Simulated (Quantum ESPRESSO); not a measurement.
# Band-structure run, with input and output: Ti (part 2 of 2)

Ti (1 atom in the cell); Kohn-Sham DFT of a periodic cell, PBE, PseudoDojo 0.4.1 SR PBE standard, no spin polarisation (Quantum ESPRESSO 7.5); cutoff 1142.88 eV, 11×11×11 k-mesh, fermi-dirac of 0.05 eV. The structure derives from an entry of the Crystallography Open Database.

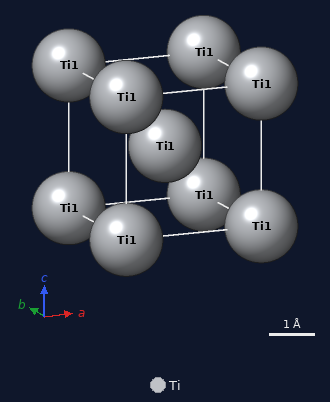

*The input geometry (spheres-only view of the cell 2 times as large as that of the calculation, set on its symmetry axes, seen slightly off an axis; atoms are numbered from 1 in the order of the input). An atom can appear more than once, as a periodic image.*

**Output, continued**
```
   -43.5455 -20.0318 -19.6997 -19.6238  10.6260  12.4881  12.6047  15.5991
    15.8372  17.2335  24.8276  25.0145

          k = 0.3936 0.3149 0.2362 (  1549 PWs)   bands (ev):

   -43.5270 -20.0620 -19.7833 -19.6388  11.3413  12.3360  12.6515  15.7110
    15.9326  18.3598  22.5742  24.1450

          k = 0.4724 0.3936 0.2362 (  1554 PWs)   bands (ev):

   -43.5200 -20.0635 -19.8256 -19.6430  11.4484  12.3032  12.9016  15.7700
    15.9595  19.0950  21.3197  23.8409

          k = 0.0000-0.0787 0.2362 (  1538 PWs)   bands (ev):

   -43.6050 -19.7359 -19.6189 -19.5840   8.2856  13.5929  13.6734  14.5780
    14.7889  15.8866  28.1981  29.5552

          k = 0.4724 0.3149 0.3149 (  1556 PWs)   bands (ev):

   -43.5179 -20.0045 -19.8821 -19.6638  11.8355  12.2912  12.5431  15.8286
    15.9394  19.8028  21.7768  22.1661

          k =-0.0000-0.1575 0.3149 (  1550 PWs)   bands (ev):

   -43.5715 -19.9068 -19.6760 -19.5835   9.3408  13.2375  13.2376  14.8895
    15.4153  15.9894  26.0000  28.1386

          k = 0.0787-0.0787 0.3149 (  1540 PWs)   bands (ev):

   -43.5762 -19.8515 -19.6695 -19.6125   9.1734  13.3093  13.5129  14.5775
    15.1604  16.0521  27.2390  27.7371

          k =-0.0000-0.2362 0.3936 (  1555 PWs)   bands (ev):

   -43.5405 -20.0612 -19.7281 -19.5824  10.2797  12.9295  13.0407  15.1886
    16.1503  16.3245  23.5251  27.1028

          k = 0.0787-0.1575 0.3936 (  1549 PWs)   bands (ev):

   -43.5447 -19.9887 -19.7349 -19.6185  10.1964  12.7987  13.2932  14.8170
    15.9157  16.3527  24.9229  26.4712

          k =-0.0000-0.3149 0.4724 (  1550 PWs)   bands (ev):

   -43.5220 -20.1517 -19.7588 -19.5817  10.6555  12.7550  13.3038  15.2910
    16.5305  16.9597  21.7325  26.5182

          k = 0.0787-0.2362 0.4724 (  1551 PWs)   bands (ev):

   -43.5205 -20.0938 -19.7867 -19.6185  10.8790  12.6606  13.0755  15.0912
    16.2877  17.2620  22.5667  25.6644

          k = 0.1575-0.1575 0.4724 (  1557 PWs)   bands (ev):

   -43.5200 -20.0488 -19.8202 -19.6331  11.0673  12.3339  13.2027  15.0389
    16.0465  17.4665  23.9005  24.0263

          k =-0.7873-0.3149-0.3149 (  1550 PWs)   bands (ev):

   -43.5115 -20.1328 -19.8061 -19.6181  11.0255  12.8731  12.8832  15.1302
    16.5514  17.8685  21.3903  25.3328

          k =-0.7086-0.2362-0.3149 (  1556 PWs)   bands (ev):

   -43.5053 -20.0724 -19.8878 -19.6363  11.5523  12.3050  12.8643  15.3227
    16.1628  18.8388  21.7889  23.3105

          k =-0.6298-0.2362-0.2362 (  1553 PWs)   bands (ev):

   -43.4996 -19.9964 -19.9964 -19.6402  12.1509  12.1509  12.3917  15.8077
    15.8077  20.7140  20.7140  21.9069

          k = 0.3149 0.3149 0.3149 (  1559 PWs)   bands (ev):

   -43.5295 -20.0420 -19.7155 -19.7155  11.5834  12.3026  12.3026  15.8522
    15.8522  18.4367  24.0028  24.2519

          k = 0.3936 0.3936 0.3149 (  1550 PWs)   bands (ev):

   -43.5200 -20.0025 -19.8162 -19.7249  11.9173  12.2265  12.5090  15.8960
    15.9572  19.6981  21.8927  23.6075

          k = 0.0000 0.0000 0.3149 (  1553 PWs)   bands (ev):

   -43.5812 -19.7689 -19.6646 -19.6646   8.9752  13.8769  13.8769  13.9684
    14.6306  16.1084  28.1090  29.6795

          k = 0.4724 0.3936 0.3936 (  1559 PWs)   bands (ev):

   -43.5173 -19.8997 -19.8997 -19.7668  12.1117  12.3479  12.3479  15.9632
    15.9632  21.2819  21.2819  21.9259

          k =-0.0000-0.0787 0.3936 (  1550 PWs)   bands (ev):

   -43.5498 -19.8952 -19.7240 -19.6844   9.9204  13.1133  13.7621  14.2995
    15.3055  16.2799  26.4928  27.9869

          k =-0.0000-0.1575 0.4724 (  1544 PWs)   bands (ev):

   -43.5208 -20.0303 -19.7780 -19.6808  10.7721  12.5516  13.5348  14.7039
    16.2151  16.7036  23.8532  27.1651

          k = 0.0787-0.0787 0.4724 (  1550 PWs)   bands (ev):

   -43.5209 -19.9783 -19.7954 -19.7121  10.7388  12.5057  13.8322  14.5515
    15.8535  16.7146  25.4034  25.5322

          k =-0.0000-0.2362 0.5511 (  1546 PWs)   bands (ev):

   -43.5035 -20.1112 -19.8099 -19.6769  11.1319  12.4549  13.3936  14.7790
    16.8796  17.6445  21.7500  26.2971

          k = 0.0787-0.1575 0.5511 (  1546 PWs)   bands (ev):

   -43.4987 -20.0539 -19.8567 -19.7124  11.3239  12.0944  13.6168  14.9264
    16.3483  17.8737  22.8686  24.5609

          k =-0.7873-0.2362-0.2362 (  1548 PWs)   bands (ev):

   -43.4904 -20.0833 -19.8796 -19.7109  11.4504  12.0727  13.4699  15.0139
    16.6482  18.9517  21.3127  24.1567

          k =-0.7086-0.1575-0.2362 (  1547 PWs)   bands (ev):

   -43.4856 -20.0364 -19.9502 -19.7156  11.7363  11.8011  13.3101  15.5768
    16.2093  19.6563  21.9812  22.2935

          k =-0.0000-0.0000 0.4724 (  1545 PWs)   bands (ev):

   -43.5212 -19.9079 -19.7862 -19.7862  10.6156  12.6181  14.3198  14.3198
    15.4127  16.5667  26.8293  26.8294

          k =-0.0000-0.0787 0.5511 (  1541 PWs)   bands (ev):

   -43.4949 -19.9914 -19.8427 -19.8055  11.1448  12.0214  14.4270  14.7038
    16.1038  17.2715  24.2809  25.3915

          k =-0.0000-0.1575 0.6298 (  1555 PWs)   bands (ev):

   -43.4791 -20.0577 -19.8761 -19.7993  11.3684  11.7202  14.3752  14.8304
    16.7765  18.7207  21.8405  24.4426

          k = 0.0787-0.0787 0.6298 (  1556 PWs)   bands (ev):

   -43.4749 -20.0186 -19.9148 -19.8218  11.3376  11.5868  14.4616  15.3685
    16.4154  18.5887  23.1766  23.1987

          k =-0.7873-0.1575-0.1575 (  1564 PWs)   bands (ev):

   -43.4675 -20.0291 -19.9493 -19.8196  11.3739  11.4430  14.3938  15.6858
    16.5831  20.1504  21.2703  22.6959

          k =-0.0000-0.0000 0.6298 (  1565 PWs)   bands (ev):

   -43.4709 -19.9719 -19.9016 -19.9016  11.1846  11.5164  15.2853  15.2853
    16.1846  18.1022  23.8097  23.8097

          k =-0.0000-0.0787 0.7086 (  1557 PWs)   bands (ev):

   -43.4567 -20.0083 -19.9363 -19.9097  11.1346  11.2000  15.5420  15.6791
    16.6855  19.6301  21.9109  22.7366

          k =-0.7873-0.0787-0.0787 (  1554 PWs)   bands (ev):

   -43.4499 -19.9873 -19.9873 -19.9161  11.0480  11.0480  15.6260  16.5091
    16.5091  21.1156  21.1156  21.5310

          k =-0.0000-0.0000 0.7873 (  1557 PWs)   bands (ev):

   -43.4433 -19.9815 -19.9717 -19.9717  10.9018  10.9138  16.4792  16.4792
    16.6708  20.5571  21.5086  21.5086

     the Fermi energy is    12.8796 ev

!    total energy              =    -118.70270271 Ry
     estimated scf accuracy    <          4.1E-11 Ry
     smearing contrib. (-TS)   =      -0.00167142 Ry
     internal energy E=F+TS    =    -118.70103129 Ry

     The total energy is F=E-TS. E is the sum of the following terms:
     one-electron contribution =     -41.23952119 Ry
     hartree contribution      =      24.47864356 Ry
     xc contribution           =     -17.44438444 Ry
     ewald contribution        =     -84.49576921 Ry

     convergence has been achieved in   9 iterations

     Forces acting on atoms (cartesian axes, Ry/au):

     atom    1 type  1   force =     0.00000000    0.00000000    0.00000000

     Total force =     0.000000     Total SCF correction =     0.000000

     Computing stress (Cartesian axis) and pressure

          total   stress  (Ry/bohr**3)                   (kbar)     P=      -23.96
  -0.00016288   0.00000000   0.00000000          -23.96        0.00        0.00
   0.00000000  -0.00016288   0.00000000            0.00      -23.96        0.00
   0.00000000   0.00000000  -0.00016288            0.00        0.00      -23.96

=------------------------------------------------------------------------------=
   JOB DONE.
=------------------------------------------------------------------------------=
```

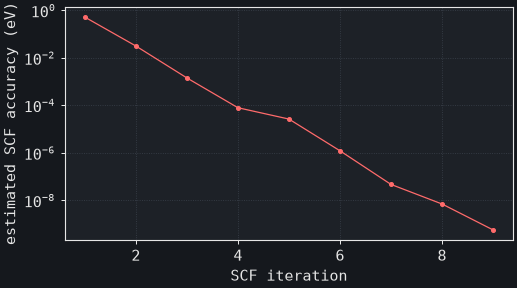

*Convergence of the self-consistent field: estimated SCF accuracy against the iteration.*

The field takes 9 iterations in all.

This output came from the following input.

**Input**
```
&CONTROL
  calculation = 'scf'
  prefix = 'pwscf'
  outdir = './tmp'
  pseudo_dir = './pseudo'
  tprnfor = .true.
  tstress = .true.
  disk_io = 'low'
/
&SYSTEM
  ibrav = 0
  nat = 1
  ntyp = 1
  ecutwfc = 84
  nbnd = 12
  occupations = 'smearing'
  smearing = 'fd'
  degauss = 0.00367493
/
&ELECTRONS
  conv_thr = 2d-10
  electron_maxstep = 120
  mixing_beta = 0.5
/
ATOMIC_SPECIES
Ti    47.8670 Ti.upf
CELL_PARAMETERS angstrom
  -1.6410000000    1.6410000000    1.6410000000
   1.6410000000   -1.6410000000    1.6410000000
   1.6410000000    1.6410000000   -1.6410000000
ATOMIC_POSITIONS angstrom
Ti     0.0000000000    0.0000000000    0.0000000000
K_POINTS automatic
11 11 11 0 0 0
```

**File bands.in**
```
&CONTROL
  calculation = 'bands'
  prefix = 'pwscf'
  outdir = './tmp'
  pseudo_dir = './pseudo'
  disk_io = 'low'
  verbosity = 'high'
/
&SYSTEM
  ibrav = 0
  nat = 1
  ntyp = 1
  ecutwfc = 84
  nbnd = 12
  occupations = 'smearing'
  smearing = 'fd'
  degauss = 0.00367493
/
&ELECTRONS
  conv_thr = 1d-08
  electron_maxstep = 120
  mixing_beta = 0.5
  diago_full_acc = .true.
  startingwfc = 'random'
/
ATOMIC_SPECIES
Ti    47.8670 Ti.upf
CELL_PARAMETERS angstrom
  -1.6410000000    1.6410000000    1.6410000000
   1.6410000000   -1.6410000000    1.6410000000
   1.6410000000    1.6410000000   -1.6410000000
ATOMIC_POSITIONS angstrom
Ti     0.0000000000    0.0000000000    0.0000000000
K_POINTS crystal
60
 0.0000000000  0.0000000000  0.0000000000 1
 0.0416666667 -0.0416666667  0.0416666667 1
 0.0833333333 -0.0833333333  0.0833333333 1
 0.1250000000 -0.1250000000  0.1250000000 1
 0.1666666667 -0.1666666667  0.1666666667 1
 0.2083333333 -0.2083333333  0.2083333333 1
 0.2500000000 -0.2500000000  0.2500000000 1
 0.2916666667 -0.2916666667  0.2916666667 1
 0.3333333333 -0.3333333333  0.3333333333 1
 0.3750000000 -0.3750000000  0.3750000000 1
 0.4166666667 -0.4166666667  0.4166666667 1
 0.4583333333 -0.4583333333  0.4583333333 1
 0.5000000000 -0.5000000000  0.5000000000 1
 0.4375000000 -0.4375000000  0.5000000000 1
 0.3750000000 -0.3750000000  0.5000000000 1
 0.3125000000 -0.3125000000  0.5000000000 1
 0.2500000000 -0.2500000000  0.5000000000 1
 0.1875000000 -0.1875000000  0.5000000000 1
 0.1250000000 -0.1250000000  0.5000000000 1
 0.0625000000 -0.0625000000  0.5000000000 1
 0.0000000000  0.0000000000  0.5000000000 1
 0.0000000000  0.0000000000  0.4444444444 1
 0.0000000000  0.0000000000  0.3888888889 1
 0.0000000000  0.0000000000  0.3333333333 1
 0.0000000000  0.0000000000  0.2777777778 1
 0.0000000000  0.0000000000  0.2222222222 1
 0.0000000000  0.0000000000  0.1666666667 1
 0.0000000000  0.0000000000  0.1111111111 1
 0.0000000000  0.0000000000  0.0555555556 1
 0.0000000000  0.0000000000  0.0000000000 1
 0.0227272727  0.0227272727  0.0227272727 1
 0.0454545455  0.0454545455  0.0454545455 1
 0.0681818182  0.0681818182  0.0681818182 1
 0.0909090909  0.0909090909  0.0909090909 1
 0.1136363636  0.1136363636  0.1136363636 1
 0.1363636364  0.1363636364  0.1363636364 1
 0.1590909091  0.1590909091  0.1590909091 1
 0.1818181818  0.1818181818  0.1818181818 1
 0.2045454545  0.2045454545  0.2045454545 1
 0.2272727273  0.2272727273  0.2272727273 1
 0.2500000000  0.2500000000  0.2500000000 1
 0.2708333333  0.1875000000  0.2708333333 1
 0.2916666667  0.1250000000  0.2916666667 1
 0.3125000000  0.0625000000  0.3125000000 1
 0.3333333333  0.0000000000  0.3333333333 1
 0.3541666667 -0.0625000000  0.3541666667 1
 0.3750000000 -0.1250000000  0.3750000000 1
 0.3958333333 -0.1875000000  0.3958333333 1
 0.4166666667 -0.2500000000  0.4166666667 1
 0.4375000000 -0.3125000000  0.4375000000 1
 0.4583333333 -0.3750000000  0.4583333333 1
 0.4791666667 -0.4375000000  0.4791666667 1
 0.5000000000 -0.5000000000  0.5000000000 1
 0.2500000000  0.2500000000  0.2500000000 1
 0.2083333333  0.2083333333  0.2916666667 1
 0.1666666667  0.1666666667  0.3333333333 1
 0.1250000000  0.1250000000  0.3750000000 1
 0.0833333333  0.0833333333  0.4166666667 1
 0.0416666667  0.0416666667  0.4583333333 1
 0.0000000000  0.0000000000  0.5000000000 1
```

Command:
```bash
OMP_NUM_THREADS=1 pw.x -in pw.in > pw.out
OMP_NUM_THREADS=1 pw.x -in bands.in > bands.out
```

**Key numbers**

```json
{"quantity": "outcome", "value": "converged"}
{"quantity": "space group (tolerance 0.01 Å)", "value": "Im-3m (229)"}
{"quantity": "electrons treated", "value": "12"}
{"quantity": "free energy", "value": "−1615.0325 eV"}
{"quantity": "Fermi energy", "value": "12.880 eV"}
{"quantity": "gap on the k-point mesh", "value": "none (metallic)"}
{"quantity": "pressure", "value": "−2.40 GPa"}
{"quantity": "largest force (length of the vector)", "value": "under 0.001 eV/Å"}
{"quantity": "hardware", "value": "1 thread of Arm Neoverse V2, 24 GiB of memory available, shared host"}
{"quantity": "wall time", "value": "15 s"}
{"quantity": "peak memory", "value": "0.09 GiB"}
```
